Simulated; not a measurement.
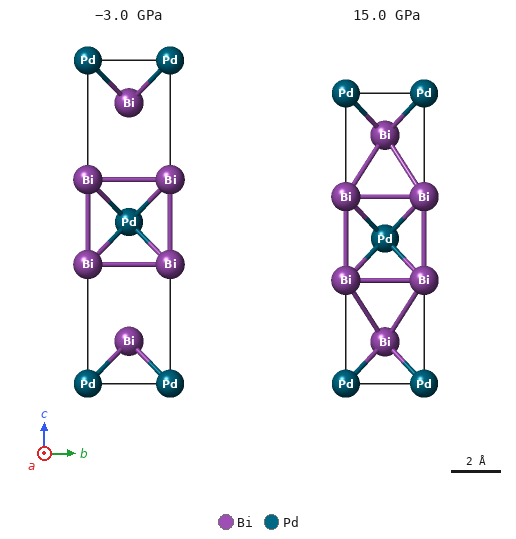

A crystal of Bi2Pd (set up in I4/mmm), relaxed (cell and atoms) at several target pressures. The picture shows the first and the last member. The picture is a ball-and-stick view of the conventional cell (2 times the calculation's cell), seen along the a axis. Lengths and directions refer to the drawn axes.

Computed with an electronic-structure code: DFT PBEsol, scalar-relativistic, plane waves, PAW. (plane-wave cutoff 420 eV; k-point mesh 18 × 18 × 18; occupations gaussian; smearing width 0.1 eV; no spin polarisation; cell and atoms relaxed; force threshold 0.008 eV/Å)

```json
{"pressure (GPa)": "−3.0", "volume (Å³/atom)": "25.690", "a (Å)": "3.398", "c (Å)": "13.347"}
{"pressure (GPa)": "0.0", "volume (Å³/atom)": "24.083", "a (Å)": "3.360", "c (Å)": "12.800"}
{"pressure (GPa)": "3.0", "volume (Å³/atom)": "?", "a (Å)": "?", "c (Å)": "?"}
{"pressure (GPa)": "8.0", "volume (Å³/atom)": "22.009", "a (Å)": "3.283", "c (Å)": "12.255"}
{"pressure (GPa)": "15.0", "volume (Å³/atom)": "20.853", "a (Å)": "3.231", "c (Å)": "11.986"}
```

**One row is withheld. What does the calculation give there?**

Murnaghan's form V = V₀(1 + B′P/B₀)^(−1/B′), with V₀ = 24.083 Å³ from the row at zero pressure, fits the other rows with B₀ = 59.0 GPa and B′ = 7.53 (largest miss 0.074 Å³). At 3.0 GPa it gives 24.083 × (1 + 7.53 × 3.0/59.0)^(−1/7.53) = 23.068 Å³ per atom. The calculation gives 23.137 Å³/atom (a = 3.326 Å, c = 12.545 Å). The estimate is 0.069 Å³/atom too low. From the first member to the last: Bi–Bi 3.979 → 3.415 Å, Bi–Bi 3.398 → 3.231 Å, Bi–Pd 2.973 → 2.864 Å.

The whole series:

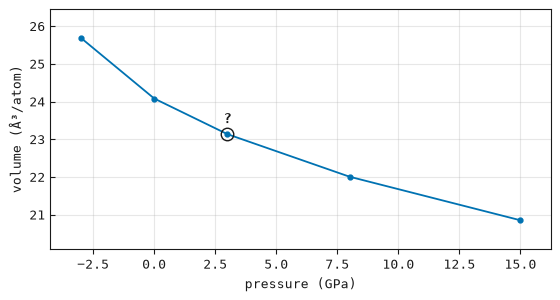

Each member starts from this one structure; whether another phase lies lower wasn't checked.

Run times: 5 of the runs behind this (inputs of 3 atoms) needed 3.6 to 7 min of wall time each (median 4.2 min), on one thread of Arm Neoverse V2 or Intel Xeon Platinum 8488C (Sapphire Rapids). Of these: PBEsol cell relaxation, 4 min. Launch command of the longest: `dft run input.yaml --threads 1 --pin off --max-ram 2560MiB --backend cpu --events-out ev --progress --plain --runs-dir out`. The hosts were shared, and the program was a development build.
